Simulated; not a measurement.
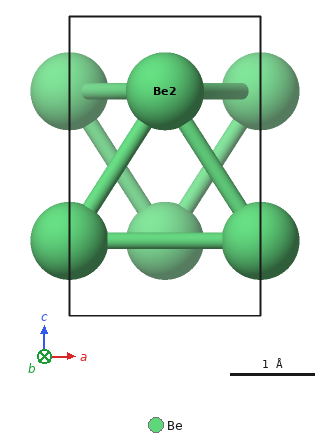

The structure as given in the input (ball-and-stick view of the cell 2 times as large as that of the calculation, set on its symmetry axes, along the b axis; atoms are numbered from 1 in the order of the input). An atom can appear more than once, as a periodic image. Near neighbours in the periodic cell (some may lie outside the picture): Be has 10 Be at 2.14 to 2.30 Å.

# What a change does: single-point calculation on Be

System: Be (Cmcm, 2 atoms in the cell).
Method of run 1: DFT PBEsol, scalar-relativistic, plane waves, PAW, no spin polarisation.

The structure derives from an entry of the Crystallography Open Database. Text and figures count atoms from 1; the logs count them from 0 in places.

## Input file, run 1
```yaml
crystal:
  lattice:
    - [2.2995019849, 0.0, 0.0]
    - [-1.1497509925, 1.991427135, 0.0]
    - [0.0, 0.0, 3.6009]
  atoms:
    - { symbol: Be, position: [0.1826876006, 0.3653752011, 0.25] }
    - { symbol: Be, position: [0.6666666667, 0.3333333333, 0.75] }
basis:
  ecutwfc: 420
kpoints:
  mp_grid: { grid: [24, 24, 14] }
hamiltonian:
  xc: pbesol
scf:
  occupations: { method: gaussian, width: 0.15 }
output:
  forces: true
  stress: true
  eigenvalues: true
```

Command:
```bash
dft run input.yaml --threads 1 --pin off --max-ram 2560MiB --backend cpu --events-out ev --progress --plain --runs-dir out
```

Hardware: 1 thread of Arm Neoverse V1, 24 GiB of memory available, shared host.

## Output, shortened to warnings, some set-up lines, iterations and results (run 1)
```
Basis set: ecut = 420 eV, 313 PW (Γ), exchange–correlation on 32×32×50 points (8 copies of the dense FFT grid, shifted against one another)
Symmetry: 8 space group operations
k-points: 1256 of 8064
Initial density: superposition of atomic densities (neutral atoms: chi_scale 0, normalization atom), corrected by the library's trained network
[...]
SCF iter   1: F=—  HF=-180.422283 eV  |F-HF|=—  |Δ(HF+E_count)|=         —  Δρ=1.72e-3  dr2=3.53e-4  ethr=1.77e-3  ⟨swp⟩=5.2  Hψ=64481  notcnv=0
SCF iter   2: F=—  HF=-180.422245 eV  |F-HF|=—  |Δ(HF+E_count)|=   3.78e-5  Δρ=1.03e-3  dr2=1.31e-4  ethr=8.81e-6  ⟨swp⟩=1.3  Hψ=17978  notcnv=0
SCF iter   3: F=—  HF=-180.422204 eV  |F-HF|=—  |Δ(HF+E_count)|=   4.14e-5  Δρ=2.83e-5  dr2=5.15e-8  ethr=3.27e-6  ⟨swp⟩=1.0  Hψ=7528  notcnv=0
SCF iter   4: F=—  HF=-180.422202 eV  |F-HF|=—  |Δ(HF+E_count)|=   1.95e-6  Δρ=2.56e-6  dr2=4.28e-10  ethr=1.29e-9  ⟨swp⟩=2.0  Hψ=10069  notcnv=0
SCF iter   5: F=-180.422202 eV  HF=-180.422202 eV  |F-HF|=7.39e-13  |Δ(HF+E_count)|=  4.30e-10  Δρ=1.83e-7  dr2=2.13e-12  ethr=1.07e-11  ⟨swp⟩=1.1  Hψ=7665  notcnv=0
SCF iter   6: F=-180.422202 eV  HF=-180.422202 eV  |F-HF|=0.00e0  |Δ(HF+E_count)|=  1.31e-12  Δρ=1.72e-8  dr2=1.30e-14  ethr=1.00e-12  ⟨swp⟩=1.0  Hψ=18913  notcnv=0
SCF 1 converged in 6 iterations: F = -180.422202 eV  dr2 = 1.30e-14
SCF converged after 6 iterations
Free energy (F): -180.422202 eV
Harris-Foulkes:  -180.422202 eV  (|F-HF|=0.00e0)
Internal energy: -180.419423 eV  (E = F + TS)
E sigma→0 (E₀):  -180.420812 eV
Entropy (-TS):   -0.002779 eV (-1.389 meV/atom)
Fermi energy:    7.733267 eV
--- Per-component energies (eV) ---
  E_band       = 11.265861
  E_kinetic    = 41.104927
  E_local      = 5.087381  (includes V_loc(G=0)·N_el)
  E_nonlocal   = 8.922442
  E_hartree    = 0.093968
  E_xc         = -39.042662
  E_vxc        = -41.332866  (∫ρ·V_xc dr)
  E_paw        = -114.437637  (= ΣΔE_a)
  E_vpaw       = -2.703956  (= ΣTr[D̂ρ^β])
  E_aug_tail   = -0.000001  (compensation charges beyond the density's cutoff)
  E_ewald      = -82.166902
  E_core_change = 0.019063  (= ΣΔE_core)
  E_smearing   = -0.002779  (= −TS)
  E_closure    = -0.000000  (closes the sum)
  Σ components = -180.422202   (vs F -180.422202, Δ=0.00e0)
--- Forces (eV/Å), atoms counted from 1 ---
  atom   1  Be    -0.00000000     0.19064763     0.00000000
  atom   2  Be     0.00000000    -0.19064763     0.00000000
  max |Σ_I F_I| component: 2.78e-17 eV/Å
--- Stress (GPa, compression-positive) ---
        3.511227       0.000000       0.000000
        0.000000     -14.152223       0.000000
        0.000000       0.000000       3.318054
  P = ⅓ Tr σ = -2.4410 GPa (-24.410 kbar)
```

Run 2 used a changed input.

## The two runs side by side

| quantity | run 1 | run 2 |
| --- | --- | --- |
| outcome | converged | converged |
| free energy per atom (eV) | −90.2111 | −90.2860 |
| energy per atom, smearing taken to zero (eV) | −90.2104 | −90.2856 |
| gap on the mesh (eV) | 0.00 | 0.00 |
| pressure (GPa) | −2.44 | −4.49 |
| largest force (eV/Å) | 0.191 | 0.613 |
| SCF iterations | 6 | 6 |
| irreducible k-points | 1256 | 1256 |
| plane waves at Γ | 313 | 313 |
| wall time (shared host) | 8.4 s | 8.3 s |

Which change of the input explains these differences?

The change (lines with − go, lines with + come):
```diff
-    - { symbol: Be, position: [0.1826876006, 0.3653752011, 0.25] }
+    - { symbol: Be, position: [0.2580104669, 0.5160209339, 0.25] }
```

With the same functional and potentials, run 2 lies 74.9 meV per atom lower. The pressure goes from −2.44 to −4.49 GPa. The largest force goes from 0.191 to 0.613 eV/Å. The number of SCF iterations is the same.

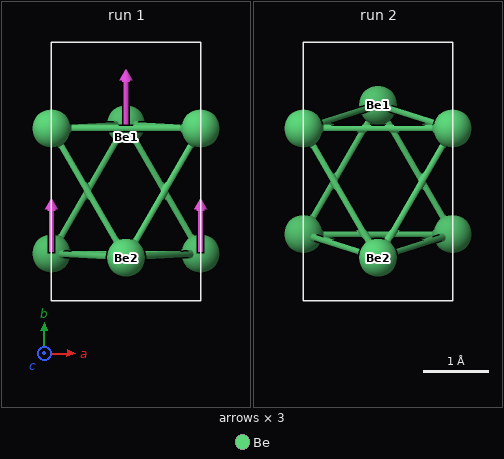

The two input geometries at one scale (ball-and-stick view of the cell 2 times as large as that of the calculation, set on its symmetry axes, along the c axis). The pink arrows on the first give the shifts of the atoms relative to the cell, magnified 3 times. Be1 moves most: 0.30 Å. The lattice vectors keep their values. Among the contacts that change: Be1–Be2 2.137 → 2.167 Å.

## Output, shortened to warnings, some set-up lines, iterations and results (run 2)
```
Basis set: ecut = 420 eV, 313 PW (Γ), exchange–correlation on 32×32×50 points (8 copies of the dense FFT grid, shifted against one another)
Symmetry: 8 space group operations
k-points: 1256 of 8064
Initial density: superposition of atomic densities (neutral atoms: chi_scale 0, normalization atom), corrected by the library's trained network
[...]
SCF iter   1: F=—  HF=-180.571982 eV  |F-HF|=—  |Δ(HF+E_count)|=         —  Δρ=1.26e-3  dr2=1.79e-4  ethr=1.77e-3  ⟨swp⟩=5.3  Hψ=64469  notcnv=0
SCF iter   2: F=—  HF=-180.571946 eV  |F-HF|=—  |Δ(HF+E_count)|=   3.64e-5  Δρ=7.68e-4  dr2=6.92e-5  ethr=4.48e-6  ⟨swp⟩=1.4  Hψ=18130  notcnv=0
SCF iter   3: F=—  HF=-180.571909 eV  |F-HF|=—  |Δ(HF+E_count)|=   3.69e-5  Δρ=2.46e-5  dr2=3.57e-8  ethr=1.73e-6  ⟨swp⟩=1.0  Hψ=7539  notcnv=0
SCF iter   4: F=-180.571908 eV  HF=-180.571908 eV  |F-HF|=1.29e-9  |Δ(HF+E_count)|=   3.63e-7  Δρ=4.64e-6  dr2=2.83e-9  ethr=8.94e-10  ⟨swp⟩=2.0  Hψ=10051  notcnv=0
SCF iter   5: F=-180.571908 eV  HF=-180.571908 eV  |F-HF|=2.33e-12  |Δ(HF+E_count)|=   1.22e-9  Δρ=2.31e-7  dr2=6.71e-12  ethr=7.06e-11  ⟨swp⟩=1.0  Hψ=7547  notcnv=0
SCF iter   6: F=-180.571908 eV  HF=-180.571908 eV  |F-HF|=2.84e-14  |Δ(HF+E_count)|=  1.17e-12  Δρ=2.26e-8  dr2=4.49e-14  ethr=1.00e-12  ⟨swp⟩=1.0  Hψ=18891  notcnv=0
SCF 1 converged in 6 iterations: F = -180.571908 eV  dr2 = 4.49e-14
SCF converged after 6 iterations
Free energy (F): -180.571908 eV
Harris-Foulkes:  -180.571908 eV  (|F-HF|=2.84e-14)
Internal energy: -180.570380 eV  (E = F + TS)
E sigma→0 (E₀):  -180.571144 eV
Entropy (-TS):   -0.001528 eV (-0.764 meV/atom)
Fermi energy:    7.770687 eV
--- Per-component energies (eV) ---
  E_band       = 11.189808
  E_kinetic    = 41.094472
  E_local      = 5.186067  (includes V_loc(G=0)·N_el)
  E_nonlocal   = 8.734695
  E_hartree    = 0.085532
  E_xc         = -39.034468
  E_vxc        = -41.323578  (∫ρ·V_xc dr)
  E_paw        = -114.405540  (= ΣΔE_a)
  E_vpaw       = -2.672912  (= ΣTr[D̂ρ^β])
  E_aug_tail   = -0.000001  (compensation charges beyond the density's cutoff)
  E_ewald      = -82.250201
  E_core_change = 0.019063  (= ΣΔE_core)
  E_smearing   = -0.001528  (= −TS)
  E_closure    = -0.000000  (closes the sum)
  Σ components = -180.571908   (vs F -180.571908, Δ=0.00e0)
--- Forces (eV/Å), atoms counted from 1 ---
  atom   1  Be    -0.00000000     0.61339868     0.00000000
  atom   2  Be     0.00000000    -0.61339868     0.00000000
  max |Σ_I F_I| component: 1.11e-16 eV/Å
--- Stress (GPa, compression-positive) ---
        0.225806       0.000000       0.000000
        0.000000     -12.626968       0.000000
        0.000000       0.000000      -1.060287
  P = ⅓ Tr σ = -4.4871 GPa (-44.871 kbar)
```
